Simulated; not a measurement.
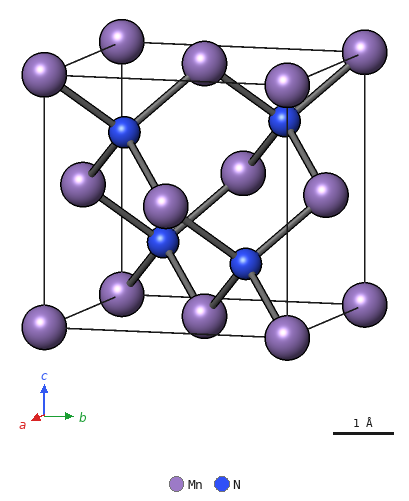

Lattice vibrations of a crystal of MnN, space group F-43m (No. 216), at the zone centre. The picture is a ball-and-stick view of the conventional cell (4 times the calculation's cell), seen slightly off an axis. Lengths and directions refer to the drawn axes.

The calculation used an electronic-structure code, DFT PBE, scalar-relativistic, plane waves, PAW. Settings: plane-wave cutoff 420 eV; k-point mesh 24 × 24 × 24; occupations fermi dirac; smearing width 0.15 eV; no spin polarisation.

Frequencies are those without the non-analytic (LO–TO) term.

**Which optical modes does it have, at what frequencies, and is it stable there?**

The calculation's cell holds 2 atoms, so there are 3 optical modes, in 1 level. The optical modes span T₂. No level is unstable.

```tsv
level	symmetry	frequency (cm⁻¹)	activity
1	T₂	492	infrared- and Raman-active
```

The modes drawn as arrows (one member of each degenerate set):

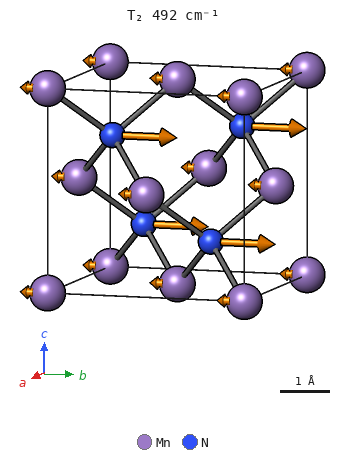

Limits of the set-up: an element that often carries a moment was run without spin polarisation.

Run time: a run of the PBE phonon calculation behind this took 84 s of wall time on one thread of Arm Neoverse V2, with a peak memory of 0.95 GiB. Launch command: `dft run input.yaml --threads 1 --pin off --max-ram 2560MiB --backend cpu --events-out ev --progress --plain --runs-dir out`. The host was shared, so the time is rough. The program was a development build.
